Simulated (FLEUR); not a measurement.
**Energy of In along an even scaling of the cell**

System: In (2 atoms in the cell).
Method: Kohn-Sham DFT of a periodic cell, LDA, all-electron, no spin polarisation (FLEUR MaX-R8.1 (later development tree)).

The 5 runs differ only in the geometry, by an even scaling of the cell at fixed fractional positions. The structure derives from a Materials Project entry.

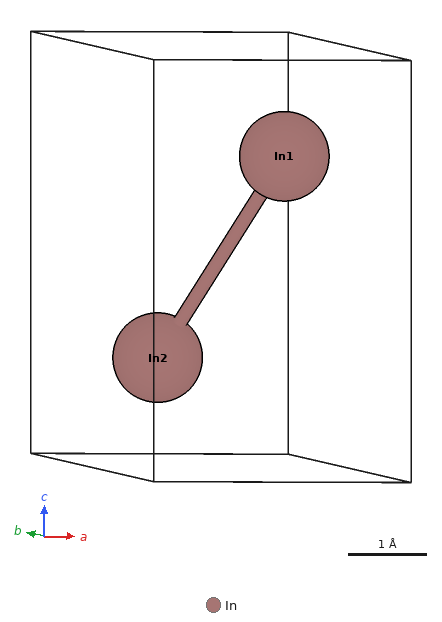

Figure 1. The structure of run 3 (ball-and-stick view of the cell of the calculation, seen at an oblique angle; atoms are numbered from 1 in the order of the input). An atom can appear more than once, as a periodic image.

**Input of run 3**
```
<?xml version="1.0" encoding="UTF-8" standalone="no"?>
<fleurInput fleurInputVersion="0.39">
   <comment>
      In                                                                                                  
   </comment>
   <calculationSetup>
      <cutoffs Kmax="4.1" Gmax="12.7" GmaxXC="12.7" numbands="0"/>
      <scfLoop itmax="60" minDistance="0.00001" maxIterBroyd="15" imix="Anderson" alpha="0.05" precondParam="0.0" spinf="2.0" sdNocoIR="T"/>
      <coreElectrons ctail="T" frcor="F" kcrel="0" coretail_lmax="0"/>
      <xcFunctional name="vwn" relativisticCorrections="F"/>
      <magnetism jspins="1"/>
      <soc l_soc="F" theta="0.0" phi="0.0" spav="F"/>
      <expertModes spex="0" secvar="F"/>
      <geometryOptimization l_f="F" forcealpha="1.0" forcemix="BFGS" epsdisp="0.00001" epsforce="0.00001"/>
      <ldaU l_linMix="F" mixParam="0.05" spinf="1.0"/>
   </calculationSetup>
   <cell>
      <bzIntegration valenceElectrons="42.0" mode="hist" fermiSmearingEnergy="0.00183747">
         <kPointListSelection listName="default-1"/>
         <!-- k-points included here -->
         <xi:include xmlns:xi="http://www.w3.org/2001/XInclude" href="kpts.xml"> </xi:include>
      </bzIntegration>
      <!-- symmetry operations included here -->
      <xi:include xmlns:xi="http://www.w3.org/2001/XInclude" href="sym.xml"> </xi:include>
      <bulkLattice scale="1.0">
         <bravaisMatrix>
            <row-1>    6.3031527307511350     0.0000000000000000     0.0000000000000000</row-1>
            <row-2>   -3.1515763653755675     5.4586903888612488     0.0000000000000000</row-2>
            <row-3>    0.0000000000000000     0.0000000000000000    10.4107713000791282</row-3>
         </bravaisMatrix>
      </bulkLattice>
   </cell>
   <atomSpecies>
      <species name="Indium (In)" element="In" atomicNumber="49">
         <mtSphere radius="2.66" gridPoints="879" logIncrement="0.015"/>
         <atomicCutoffs lmax="10" lnonsphr="10"/>
         <electronConfig flipSpins="F">
            <coreConfig>(1s1/2) (2s1/2) (2p1/2) (2p3/2) (3s1/2) (3p1/2) (3p3/2) (3d3/2) (3d5/2)</coreConfig>
            <valenceConfig>(4s1/2) (4p1/2) (4p3/2) (5s1/2) (4d3/2) (4d5/2) (5p1/2) (5p3/2)</valenceConfig>
            <stateOccupation state="(5p1/2)" spinUp="0.166667" spinDown="0.166667"/>
            <stateOccupation state="(5p3/2)" spinUp="0.333333" spinDown="0.333333"/>
         </electronConfig>
         <energyParameters s="5" p="5" d="4" f="4"/>
         <lo type="SCLO" l="0" n="4" eDeriv="0"/>
         <lo type="SCLO" l="1" n="4" eDeriv="0"/>
         <lo type="SCLO" l="1" n="4" eDeriv="1"/>
         <lo type="SCLO" l="2" n="4" eDeriv="2"/>
         <lo type="SCLO" l="3" n="4" eDeriv="2"/>
      </species>
   </atomSpecies>
   <atomGroups>
      <atomGroup species="Indium (In)">
         <relPos label="                   1">-1.000/3.000 1.000/3.000 -1.000/4.000</relPos>
         <relPos label="                   2">1.000/3.000 -1.000/3.000 1.000/4.000</relPos>
         <force calculate="T" relaxXYZ="TTT"/>
      </atomGroup>
   </atomGroups>
   <output dos="F" band="F" slice="F">
      <checks vchk="F" cdinf="F"/>
      <bandDOS minEnergy="-.5*Htr" maxEnergy="0.5*Htr" sigma="0.015" storeEVData="T"/>
      <vacuumDOS vacdos="F" integ="F" star="F" nstars="0" locx1="0.0" locy1="0.0" locx2="0.0" locy2="0.0" nstm="0" tworkf="0.0"/>
      <unfoldingBand unfoldBand="F" supercellX="1" supercellY="1" supercellZ="1"/>
      <plotting iplot="0" polar="F">
         <plot TwoD="T" vec1="  1.0  0.0  0.0" vec2="  0.0  1.0  0.0" vec3="  0.0  0.0  1.0" zero="  0.0  0.0  0.0" file="plot"/>
      </plotting>
      <chargeDensitySlicing numkpt="0" minEigenval="0.0" maxEigenval="0.0" nnne="0" pallst="F"/>
      <specialOutput eonly="F"/>
      <moessbauerParams electricFieldGradient="T" isomerShift="T" coreHyperfine="T" valenceHyperfine="T"/>
      <magneticCircularDichroism mcd="F" energyLo="-10.0" energyUp="0.0"/>
   </output>
  <!-- We include the file relax.xml here to enable relaxations (see documentation) -->
  <xi:include xmlns:xi="http://www.w3.org/2001/XInclude" href="relax.xml"> <xi:fallback/> </xi:include>
</fleurInput>
```

Run 4 has the same physical settings and fractional positions; its lattice vectors (Å) are:
```
   3.379378    0.000000    0.000000
  -1.689689    2.926627    0.000000
   0.000000    0.000000    5.581640
```

**Results, with one run withheld**

| run | volume per atom (Å³) | free energy per atom, from the lowest run given (meV) |
| --- | --- | --- |
| 1 | 24.948 | 0.00 |
| 2 | 25.478 | 3.37 |
| 3 | 26.540 | 18.11 |
| 4 | 27.602 | ? |
| 5 | 28.133 | 54.50 |

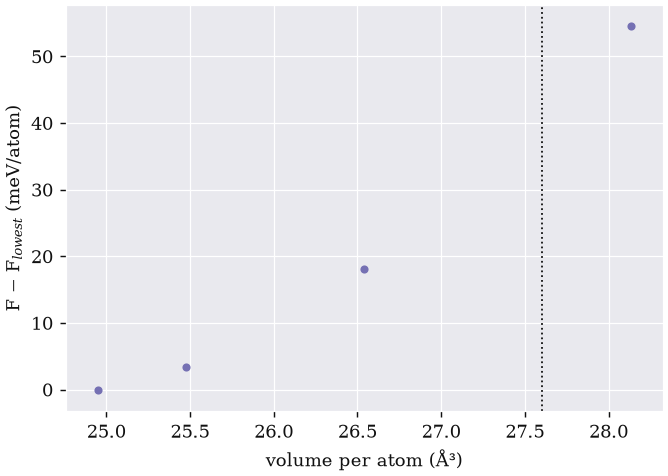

Figure 2. Free energy per atom of the runs given; the dotted line marks run 4.

What should run 4 give?

A quadratic polynomial in V^(−2/3) (the Birch–Murnaghan form), fitted to the 4 runs given, misses them by at most 0.15 meV per atom. With x = V^(−2/3) − 0.11328 Å⁻², it reads F = 12.842 − 5364 x + 5.2076e+05 x² (meV per atom). At run 4 it gives 40.66 meV per atom, and the run itself gives 40.78. The fit has no minimum inside this range.

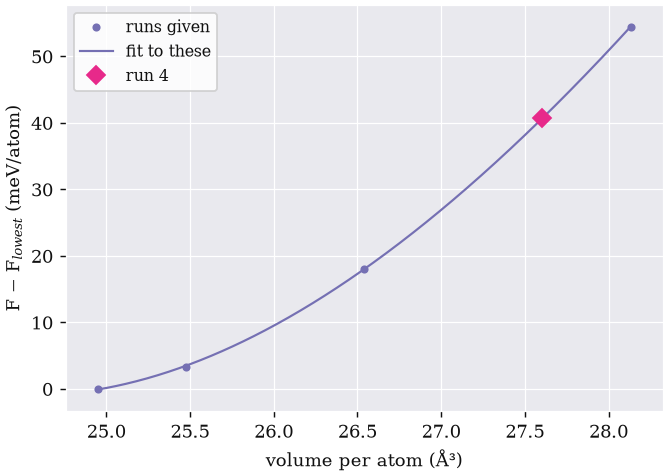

Figure 3. The fit and the withheld run.

**Output (run 4)**
```
Welcome to FLEUR        (www.flapw.de)
      MaX-Release 8.1          (www.max-centre.eu)

 ========== k-point set info ==========
 Selected k-point list: default-1
 k-point list type: mesh
 9 x 9 x 5
 Number of k points: 36

 ------------Calculation Setup---------------------------
 Number of MPI-tasks      :            1
 Number of PE/node        :            1
 Number of OMP-threads    :            1
 Most efficient MPI parallelization for:
           1           2           3           4           6           9          12          18          36
 Additional eigenvalue parallelization possible
 Number of basis functions:          511
 Approximate size of matrices (H+S) per k-point:         0.004 GB
 --------------------------------------------------------

 Iteration:     1   Distance:       4.13462396 me/bohr^3

 Iteration:     2   Distance:       3.82770397 me/bohr^3

 Iteration:     3   Distance:       1.69108958 me/bohr^3

 Iteration:     4   Distance:       0.15345417 me/bohr^3

 Iteration:     5   Distance:       0.15353520 me/bohr^3

 Iteration:     6   Distance:       0.04294008 me/bohr^3

 Iteration:     7   Distance:       0.00637223 me/bohr^3

 Iteration:     8   Distance:       0.00124409 me/bohr^3

 Iteration:     9   Distance:       0.00006443 me/bohr^3

 Iteration:    10   Distance:       0.00008123 me/bohr^3

 Iteration:    11   Distance:       0.00000650 me/bohr^3

 ********************************************************************
 Run finished successfully
 Stop message:
   all done
 ********************************************************************
```

Wall time of the runs with 2 atoms in the input: LDA equation of state (4 runs), 32 to 35 s each; LDA band structure, 50 s. They ran on one thread of Intel Xeon at 2.7 GHz. Launch command of the longest: `inpgen -f crystal.txt -profile fastHighL; fleur_MPI; fleur_MPI (bands)`. The times give a sense of scale, and aren't a controlled comparison. The hosts were shared, so the times are rough.
